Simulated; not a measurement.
System: TiTe2.

Space group P-3m1. Spin-orbit coupling, left out here, splits and shifts the levels of such heavy elements, by tenths of an eV up to several eV.

```
CELL_PARAMETERS angstrom
3.77700 0.00000 0.00000
-1.88850 3.27098 0.00000
0.00000 0.00000 6.49800
ATOMIC_POSITIONS crystal
Ti 0.00000 0.00000 0.00000
Te 0.66667 0.33333 0.26280
Te 0.33333 0.66667 0.73720
```

Level of theory: DFT r2SCAN, scalar-relativistic, plane waves, PAW.

**What makes up the frontier states of this crystal?**

The calculation finds no gap at the Fermi level (semilocal functionals can close small gaps). The states at the Fermi level: Ti 3d (75 %) and Te 5p (25 %) by Löwdin projection on a minimal orbital set; in space Ti about 55 % and Te about 45 %. The two measures disagree here: the projection uses a minimal set of atomic orbitals, while the spatial cells share out diffuse density by volume.

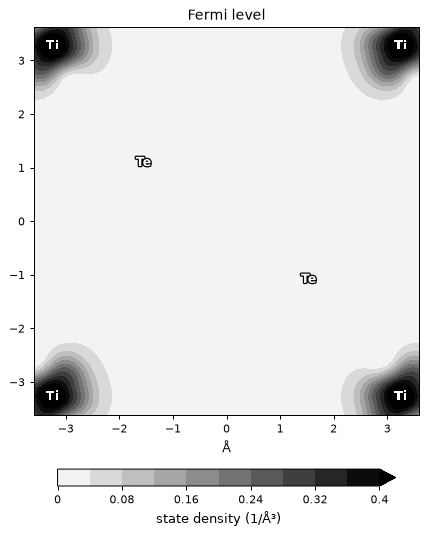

Computed densities of these states (window −0.25 to +0.25 eV about the Fermi level) on the (110) plane of the conventional cell.

Core electrons are frozen (PAW), so the fields are smoothed inside the atomic spheres.

Cost: of two timed runs behind this (inputs of 3 atoms), the shorter took 28 s of wall time and the longer 71 s, on one thread of Arm Neoverse N1. Launch command: `dft run input.yaml --threads 1 --pin off --max-ram 2560MiB --backend cpu --events-out ev --progress --plain --runs-dir out`. The hosts were shared, so the times are rough. The program was a development build.
